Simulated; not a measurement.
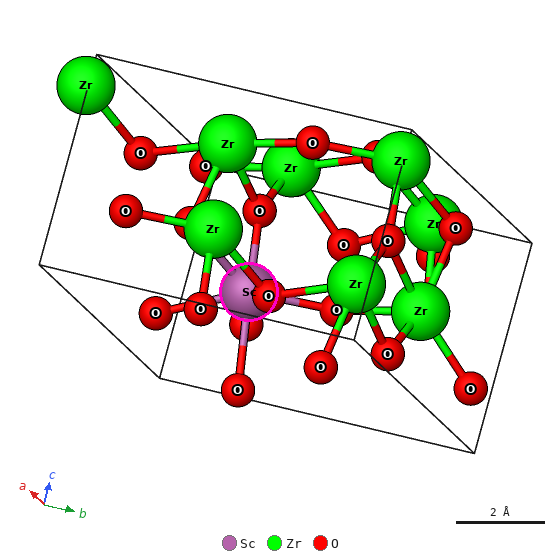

Ball-and-stick drawing of the structure, looking from a general direction. The edges of the supercell are marked. The host is ZrO₂, in a cell of 24 sites, and the cell carries a charge of -1. A ring marks the defect's site.

### Identify the point defect.

Scandium on a zirconium site (a substitutional impurity). It is bonded to seven O at about 2.1 to 2.3 Å. Not all metal-metal contacts are counted.

The atoms were relaxed in the host's cell with DFT PBE, scalar-relativistic, plane waves, PAW.

Run time: the PBE relaxation behind this (24 atoms in its input) needed 14 s (wall time) on 8 threads of Arm Neoverse V2, with a peak memory of 0.97 GiB. The machine was shared with other jobs. The program was a development build.
